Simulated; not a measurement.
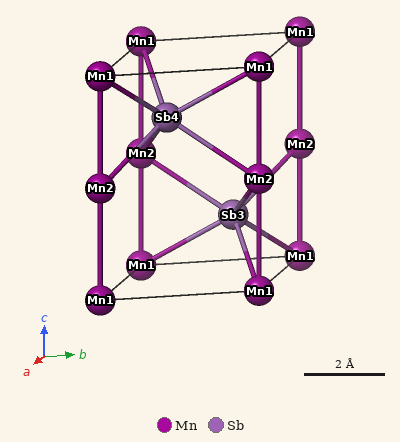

The input geometry (ball-and-stick view of the cell of the calculation, seen slightly off an axis; atoms are numbered from 1 in the order of the input). Near neighbours in the crystal (not all of them lie inside the picture): Mn has 2 Mn at 2.89 Å and 6 Sb at 2.80 Å; Sb has 6 Mn at 2.80 Å.

Single-point calculation of MnSb

- system: MnSb (P6₃/mmc, 4 atoms in the cell)
- method: DFT, PBEsol, all-electron LAPW, scalar-relativistic, spin-polarised

The structure derives from an entry of the Crystallography Open Database. It belongs to a series of runs on one base structure; here: field of 1000 T on the spins, LAPW. Figures and captions count atoms from 1; the log counts them from 0 in places.

Input file
```yaml
crystal:
  lattice:
    - [4.15, 0.0, 0.0]
    - [-2.075, 3.5940054257, 0.0]
    - [0.0, 0.0, 5.78]
  atoms:
    - { symbol: Mn, position: [0.0, 0.0, 0.0], spin: 3.4 }
    - { symbol: Mn, position: [0.0, 0.0, 0.5], spin: 3.4 }
    - { symbol: Sb, position: [0.3333333333, 0.6666666667, 0.25] }
    - { symbol: Sb, position: [0.6666666667, 0.3333333333, 0.75] }
magnetization:
  spin_polarized: true
  magnetic_field: 1000
kpoints:
  mp_grid: { grid: [9, 9, 6] }
scf:
  occupations: { method: fermi_dirac, width: 0.1 }
  convergence: { dr2_threshold: 1.0e-10 }
  lower_state_search: "off"
hamiltonian:
  xc: pbesol
  pseudopotentials: { kind: all_electron, lapw: { basis_error: 0.001 } }
output:
  forces: true
  stress: true
  eigenvalues: false
```

Machine: 2 threads of Intel Xeon (Sapphire Rapids), 16 GiB of memory available, shared host.

Launch command:
```bash
dft run input.yaml --threads 2 --pin off --max-ram 6144MiB --backend cpu --events-out ev --progress --plain --runs-dir out
```

What the program printed
```
settings of this run that can trade accuracy for cost: output.eigenvalues: false. Do not mix this run's numbers with those of runs without the same settings; the input reference describes each key
LAPW: plane waves up to 7.958 Å⁻¹, error target 1.0e-3 eV per atom; small_component_spin mean_spin; Mn in spheres of 1.370 Å, 15 of its electrons in bands, Dirac shells []; Sb in spheres of 1.428 Å, 23 of its electrons in bands, Dirac shells [] (how accurate: hamiltonian.pseudopotentials.lapw.basis_error, Limitations)
Engine: dft, x86_64-unknown-linux-gnu
Pseudopotentials: kind: all_electron
Pseudopotential: Mn, LAPW, valence charge 15, lapw/all_electron/scalar/gaussian/Mn, Koelling and Harmon's equation, gaussian nucleus
Pseudopotential: Sb, LAPW, valence charge 23, lapw/all_electron/scalar/gaussian/Sb, Koelling and Harmon's equation, gaussian nucleus
Functional definition: PBEsol
  exchange = pbesol_x
  correlation = pbesol_c
Crystal: 4 atoms, lattice volume = 86.209 Å³
Basis set: ecut = 241.28453800363042 eV, 723 PW (Γ), exchange–correlation at level 2
Bands: 50, of which v1, the nominal top of the filled ones, is band 38 counted from 1 (37 counted from 0)
Symmetry: 24 space group operations
Space group: P63/mmc (ITA 194), of the structure as read, at distance tolerance 4.4e-5 Å
Magnetic group: BNS 194.263 (UNI 1493), of the structure as read, at distance tolerance 4.4e-5 Å
k-points: 48 of 486
Non-local potential: Mn, projectors of the file, none
Non-local potential: Sb, projectors of the file, none
Initial density: superposition of atomic densities (chi_scale 0.1, normalization cell)
Starting moments: Σ|m| = 6.8 μB on 2 of 4 sites
Magnetic field: 1000 T along the axis of the moments, on the spin alone (57.8838 meV per μB along it)
Initial wavefunctions: plane waves of lowest kinetic energy (no species holds an atomic orbital)
Functional: x = pbesol(κ = 0.804, μ = 0.12345679012345678), c = pbesol(β = 0.046)
iter 1 solved again at ethr=3.55e-3 eV; its pass at ethr=1.00e-1 eV (dr2=2.70e0 eV) is discarded
SCF iter   1: F=—  HF=-415580.630913 eV  |F-HF|=—  |Δ(HF+E_count)|=         —  Δρ=1.89e-2 (↑1.81e-2 ↓1.89e-2)  dr2=2.70e0  dr2_m=2.45e-2  M=6.117 μB ∫|m|=6.720 μB  β_m=0.30  ethr=3.55e-3  ⟨swp⟩=2.0  Hψ=31691  notcnv=0
preconditioner: auto → Kerker (q_TF=auto, 2.672 Å⁻¹)  [metal: Δε(μ)=0.016 eV  Ē_g=7.768 eV  σ=0.100 eV  W_gap=0.04  n_scr=22 (ndim 8)  ℏωp=19.6 eV  f_vac=0.000  D(μ)=3.18/eV (n_scr^D=22)]
spin=Collinear: Kerker preconditioning applied to the charge; magnetization (m = ρ↑ − ρ↓) channel mixes plain (no charge-response kernel on spin).
iter 2 solved again at ethr=3.17e-4 eV; its pass at ethr=3.55e-3 eV (dr2=2.41e-1 eV) is discarded
SCF iter   2: F=—  HF=-415580.229931 eV  |F-HF|=—  |Δ(HF+E_count)|=   4.01e-1  Δρ=1.28e-2 (↑6.61e-3 ↓1.28e-2)  dr2=2.41e-1  dr2_m=2.31e-2  M=6.689 μB ∫|m|=7.249 μB  β_m=1.00  ethr=3.17e-4  ⟨swp⟩=2.0  Hψ=24150  notcnv=0
SCF iter   3: F=—  HF=-415579.942223 eV  |F-HF|=—  |Δ(HF+E_count)|=   2.88e-1  Δρ=7.13e-3 (↑6.89e-3 ↓7.13e-3)  dr2=3.57e-1  dr2_m=1.17e-3  M=6.611 μB ∫|m|=7.330 μB  β_m=1.00  ethr=3.17e-4  ⟨swp⟩=2.6  Hψ=14702  notcnv=0
SCF iter   4: F=—  HF=-415579.870780 eV  |F-HF|=—  |Δ(HF+E_count)|=         —  Δρ=3.98e-3 (↑3.98e-3 ↓3.01e-3)  dr2=8.74e-2  dr2_m=1.30e-3  M=6.706 μB ∫|m|=7.453 μB  β_m=1.00  ethr=3.17e-4  ⟨swp⟩=2.0  Hψ=13814  notcnv=0
the basis was enlarged: its passes take 1.4 MiB over the memory plan, 2 of 2 planned eigensolver slots
SCF iter   5: F=—  HF=-415579.861924 eV  |F-HF|=—  |Δ(HF+E_count)|=   8.86e-3  Δρ=2.43e-3 (↑1.79e-3 ↓2.43e-3)  dr2=1.69e-2  dr2_m=9.36e-4  M=6.811 μB ∫|m|=7.560 μB  β_m=1.00  ethr=1.15e-4  ⟨swp⟩=2.0  Hψ=13761  notcnv=0
SCF iter   6: F=—  HF=-415579.851680 eV  |F-HF|=—  |Δ(HF+E_count)|=   1.02e-2  Δρ=8.05e-4 (↑8.05e-4 ↓6.76e-4)  dr2=3.00e-3  dr2_m=2.67e-5  M=6.809 μB ∫|m|=7.576 μB  β_m=0.30  ethr=2.23e-5  ⟨swp⟩=2.0  Hψ=13620  notcnv=0
Mixer restart at iter 6: flushing history
spin-set hold released at iteration 6 (site moments contracting): the magnetisation degrees of freedom join the quasi-Newton model from the next iteration; the mixer history was flushed
SCF iter   7: F=—  HF=-415579.851449 eV  |F-HF|=—  |Δ(HF+E_count)|=   2.31e-4  Δρ=6.47e-4 (↑6.21e-4 ↓6.47e-4)  dr2=2.01e-3  dr2_m=3.09e-5  M=6.819 μB ∫|m|=7.585 μB  β_m=0.45  ethr=3.95e-6  ⟨swp⟩=2.0  Hψ=13622  notcnv=0
SCF iter   8: F=—  HF=-415579.851691 eV  |F-HF|=—  |Δ(HF+E_count)|=   2.42e-4  Δρ=5.52e-4 (↑5.52e-4 ↓4.71e-4)  dr2=1.69e-3  dr2_m=6.91e-6  M=6.811 μB ∫|m|=7.581 μB  β_m=0.53  ethr=2.65e-6  ⟨swp⟩=2.0  Hψ=13617  notcnv=0
SCF iter   9: F=—  HF=-415579.851613 eV  |F-HF|=—  |Δ(HF+E_count)|=   7.71e-5  Δρ=2.16e-4 (↑2.16e-4 ↓2.04e-4)  dr2=3.10e-4  dr2_m=3.62e-7  M=6.818 μB ∫|m|=7.589 μB  β_m=0.58  ethr=2.23e-6  ⟨swp⟩=2.0  Hψ=13619  notcnv=0
SCF iter  10: F=—  HF=-415579.851657 eV  |F-HF|=—  |Δ(HF+E_count)|=   4.32e-5  Δρ=1.24e-4 (↑1.24e-4 ↓1.20e-4)  dr2=1.14e-4  dr2_m=1.65e-8  M=6.818 μB ∫|m|=7.590 μB  β_m=0.78  ethr=4.09e-7  ⟨swp⟩=2.0  Hψ=13617  notcnv=0
SCF iter  11: F=—  HF=-415579.851668 eV  |F-HF|=—  |Δ(HF+E_count)|=   1.09e-5  Δρ=3.60e-5 (↑3.60e-5 ↓3.30e-5)  dr2=7.35e-6  dr2_m=2.89e-8  M=6.820 μB ∫|m|=7.592 μB  β_m=0.89  ethr=1.50e-7  ⟨swp⟩=2.8  Hψ=13753  notcnv=0
SCF iter  12: F=—  HF=-415579.851664 eV  |F-HF|=—  |Δ(HF+E_count)|=   3.78e-6  Δρ=5.62e-6 (↑5.34e-6 ↓5.62e-6)  dr2=1.18e-7  dr2_m=5.84e-9  M=6.820 μB ∫|m|=7.592 μB  β_m=0.94  ethr=9.68e-9  ⟨swp⟩=2.0  Hψ=13617  notcnv=0
SCF iter  13: F=—  HF=-415579.851664 eV  |F-HF|=—  |Δ(HF+E_count)|=   1.51e-8  Δρ=1.43e-6 (↑1.13e-6 ↓1.43e-6)  dr2=3.90e-9  dr2_m=5.62e-10  M=6.819 μB ∫|m|=7.592 μB  β_m=0.97  ethr=1.56e-10  ⟨swp⟩=2.1  Hψ=13622  notcnv=0
SCF iter  14: F=—  HF=-415579.851664 eV  |F-HF|=—  |Δ(HF+E_count)|=   4.31e-9  Δρ=2.88e-7 (↑2.61e-7 ↓2.88e-7)  dr2=2.49e-10  dr2_m=6.22e-12  M=6.819 μB ∫|m|=7.592 μB  β_m=0.97  ethr=5.13e-12  ⟨swp⟩=2.4  Hψ=13691  notcnv=0
SCF iter  15: F=—  HF=-415579.851664 eV  |F-HF|=—  |Δ(HF+E_count)|=  1.75e-10  Δρ=1.26e-7 (↑1.04e-7 ↓1.26e-7)  dr2=4.95e-11  dr2_m=1.01e-12  M=6.819 μB ∫|m|=7.592 μB  β_m=0.99  ethr=4.27e-12 (applied; sched 1.00e-12)  ⟨swp⟩=2.0  Hψ=13617  notcnv=0
SCF iter  16: F=-415579.851664 eV  HF=-415579.851664 eV  |F-HF|=2.33e-10  |Δ(HF+E_count)|=  1.75e-10  Δρ=4.12e-8 (↑3.15e-8 ↓4.12e-8)  dr2=8.55e-12  dr2_m=7.93e-14  M=6.819 μB ∫|m|=7.592 μB  ethr=4.27e-12 (applied; sched 1.00e-12)  ⟨swp⟩=2.0  Hψ=13617  notcnv=0
SCF 1 converged in 16 iterations: F = -415579.851664 eV  dr2 = 8.55e-12
```

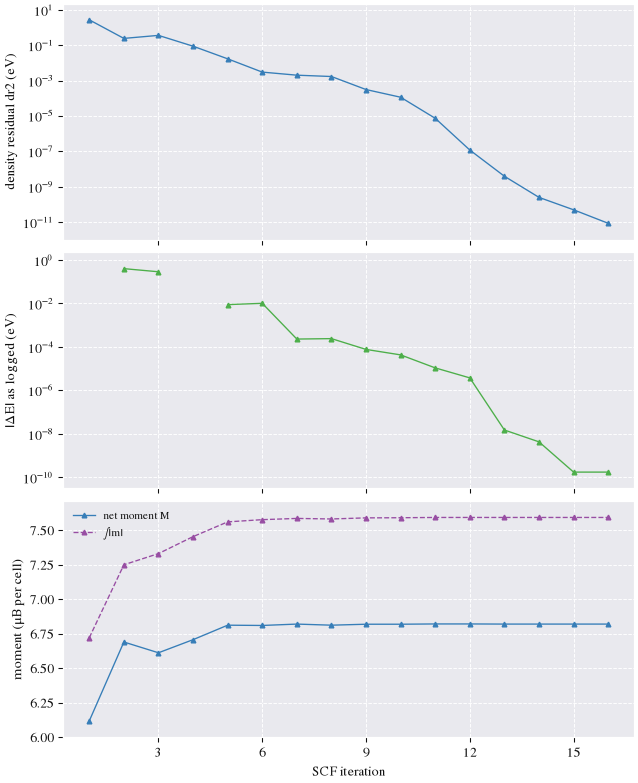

Convergence of the self-consistent field: density residual dr2, size of the energy change and magnetic moment against the SCF iteration. The residual falls almost steadily, with no more than small rises. The net moment goes from 6.1 to 6.8 μB per cell.

```
SCF converged after 16 iterations
Magnetization: 6.8194 μB (41.4097 up, 34.5903 down)
Absolute magnetization: 7.5916 μB (∫|ρ↑−ρ↓|)
Spin contamination: 0.3111 ħ² per cell (⟨S²⟩ above its minimum at these occupations)
Per-site moments (μB) at R_I (Å): [(3.5218728287583474, 1.3704456483672074), (3.5218728287583474, 1.3704456483672074), (-0.14401313051256537, 1.4275640192369832), (-0.14401313051256537, 1.4275640192369832)]
Free energy (F): -415579.851664 eV
Harris-Foulkes:  -415579.851664 eV  (|F-HF|=2.33e-10)
Internal energy: -415579.777629 eV  (E = F + TS)
E sigma→0 (E₀):  -415579.814646 eV
Entropy (-TS):   -0.074035 eV (-18.509 meV/atom)
Fermi energy:    13.847295 eV
--- Per-component energies (eV) ---
  E_band       = -2241.639662
  E_kinetic    = 435329.624123
  E_xc         = -11920.163035
  E_zeeman     = -0.394736  (= −μ_B·B·M)
  E_electrostatic = -838988.843982  (all electrons and nuclei)
  E_smearing   = -0.074035  (= −TS)
  E_closure    = 0.000000  (closes the sum)
  E_atoms      = -415550.450909  (free atoms, spherical and without spin; not in F)
  Σ components = -415579.851664   (vs F -415579.851664, Δ=0.00e0)
  Basis errors (estimates in eV, not in F): energy 3.6e-4 per atom: plane waves 3.1e-4 (1.7e-4 summed), levels above the bands 1.7e-26, relativity 1.5e-8, radial functions 4.5e-5, core shells 7.7e-9; eigenvalues (radial functions only) 1.8e-6; not estimated: angular momenta, meshes, grids; target (lapw.basis_error) 1.0e-3; muffin-tin radii Mn 1.370 Å, Sb 1.428 Å
--- Forces (eV/Å), atoms counted from 1 ---
  atom   1  Mn     0.00000000     0.00000000     0.00000000
  atom   2  Mn     0.00000000     0.00000000     0.00000000
  atom   3  Sb     0.00000000     0.00000000     0.00000000
  atom   4  Sb     0.00000000    -0.00000000     0.00000000
  max |Σ_I F_I| component: 2.31e-18 eV/Å
--- Stress (GPa, compression-positive) ---
       -6.234158       0.000000       0.000000
        0.000000      -6.234158       0.000000
        0.000000       0.000000      -7.326276
  P = ⅓ Tr σ = -6.5982 GPa (-65.982 kbar)
settings of this run that can trade accuracy for cost: output.eigenvalues: false. Do not mix this run's numbers with those of runs without the same settings; the input reference describes each key
```

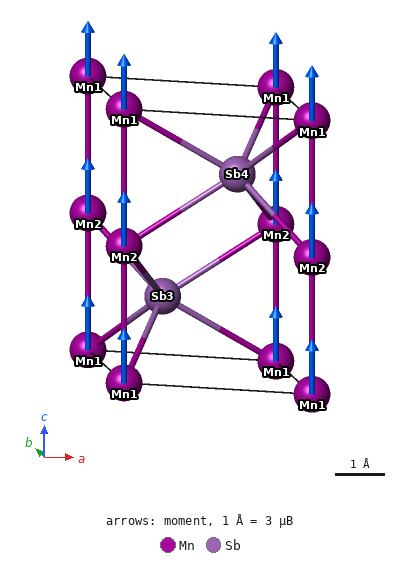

Magnetic moments of the sites as blue arrows (ball-and-stick view of the cell of the calculation, seen slightly off an axis; atoms are numbered from 1 in the order of the input); small moments hardly show. The run is collinear, so the axis drawn is arbitrary. Site moments: Mn1, Mn2 (3.52 μB); Sb3, Sb4 (−0.14 μB). They are counted near the atoms and needn't add up to the moment of the cell.

Key numbers

```csv
quantity,value
outcome,converged
space group (tolerance 0.01 Å),P6₃/mmc (194)
electrons in bands,76
free energy,−415579.8517 eV
Fermi energy,13.847 eV
net moment of the cell,6.82 μB
integrated absolute moment,7.59 μB
pressure,−6.60 GPa
largest force (length of the vector),under 0.001 eV/Å
wall time,42 s (CPU time 81 s)
peak memory,0.87 GiB
```

Remarks

The cell is under a tension of 6.6 GPa at this level, so it is not at its volume of zero pressure.
